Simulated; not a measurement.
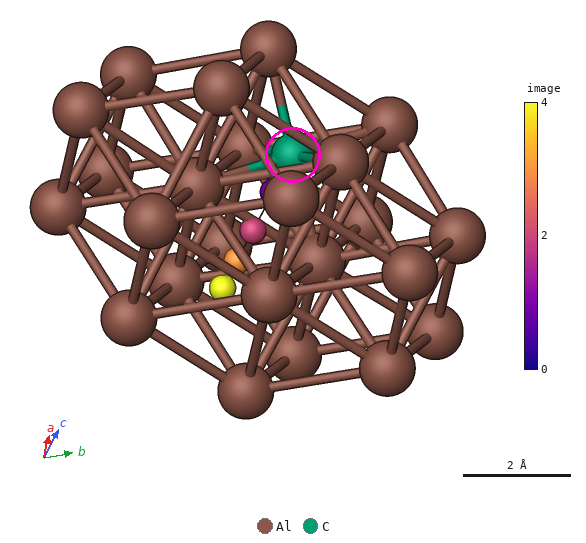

A search for the minimum-energy path of a defect cell of composition Al$_{27}$C (28 atoms in the cell) by the nudged elastic band. Images are numbered from 0 (start) to 4 (end). The start is drawn whole; smaller spheres mark the moving atoms (C) in the later images, joined by lines and coloured by the number of the image. Style: ball-and-stick. Shown: the atoms within 4.4 Å of the middle of the path, from a free direction. The moving atom is ringed, with any periodic copies. Bonds to atoms that aren't drawn are left out.

All numbers below come from DFT PBE, scalar-relativistic, plane waves, PAW. Set-up: plane-wave cutoff 420 eV; k-point mesh 3 × 3 × 3; Gaussian smearing 0.1 eV; 3 movable images; climbing image.

### What moves, how far, and at what cost in energy?

The C atom travels furthest, 2.86 Å from end to end, along −c, on a straight line. At the highest image its nearest neighbour (Al) is 1.88 Å away, against 2.07 Å at the start, and the surrounding atoms stand up to 0.41 Å off the mean of their end positions. The two ends have the same energy, and the highest point, image 2, lies 0.86 eV above the start. The band is converged.

Cost: 7.1 min on 4 threads of Arm Neoverse V1, on a shared host, peak memory 2.3 GiB.
